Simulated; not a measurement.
System: Al₂Cu, space group P4/mmm (No. 123).

Starting cell:
```cif
data_structure
_symmetry_space_group_name_H-M 'P 1'
_symmetry_Int_Tables_number 1
_cell_length_a 4.1052
_cell_length_b 4.1052
_cell_length_c 2.8913
_cell_angle_alpha 90.000
_cell_angle_beta 90.000
_cell_angle_gamma 90.000
_cell_volume 48.73
loop_
_atom_site_label
_atom_site_type_symbol
_atom_site_fract_x
_atom_site_fract_y
_atom_site_fract_z
_atom_site_occupancy
Cu1 Cu 0.00000 0.00000 0.00000 1
Al1 Al 0.00000 0.50000 0.50000 1
Al2 Al 0.50000 0.00000 0.50000 1
```

Calculation: plane-wave DFT, no spin polarisation; energies at scaled volumes of the given cell, shape and fractions fixed, counted from the fit's minimum, third-order Birch-Murnaghan fit. Level: LDA.

- k mesh: 7×7×9
- occupations: Fermi–Dirac
- smearing width: 0.05 eV
- potentials: built-in PAW
- wave cutoff: 420 eV
- density cutoff: 1680 eV

Predict the energy and pressure against volume. The volume takes the values 15.27, 15.59, 15.92, 16.24, 16.57, 16.89, 17.22 Å³/atom.

A third-order Birch–Murnaghan fit gives V0 = 15.37 Å³/atom, B0 = 104 GPa and B′ = 4.8. The energy rises from 0.22 meV/atom at volume 15.27 Å³/atom to 58.06 meV/atom at 17.22 Å³/atom. The pressure falls from 0.71 GPa at volume 15.27 Å³/atom to −9.03 GPa at 17.22 Å³/atom, and changes sign near 15.37 Å³/atom.

```csv
volume (Å³/atom),energy (meV/atom),pressure (GPa)
15.27,0.22,0.71
15.59,1.02,-1.45
15.92,5.94,-3.36
16.24,14.50,-5.05
16.57,26.27,-6.54
16.89,40.90,-7.87
17.22,58.06,-9.03
```

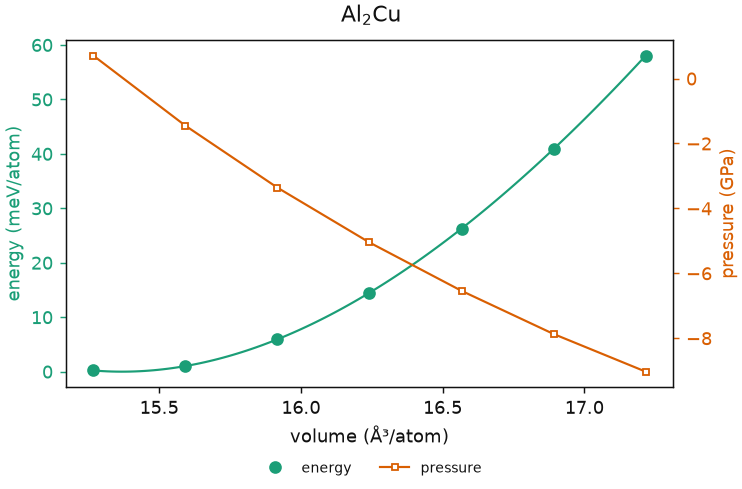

Limits of the calculation: the atomic fractions, and in a volume scan the shape, are frozen while scaling, which makes layered, chain and framework solids too stiff.

The LDA equation of state behind this (3 atoms in its input) took 10 s (wall time) on 2 threads of Arm Neoverse V2. The host was shared, and the program was a development build.
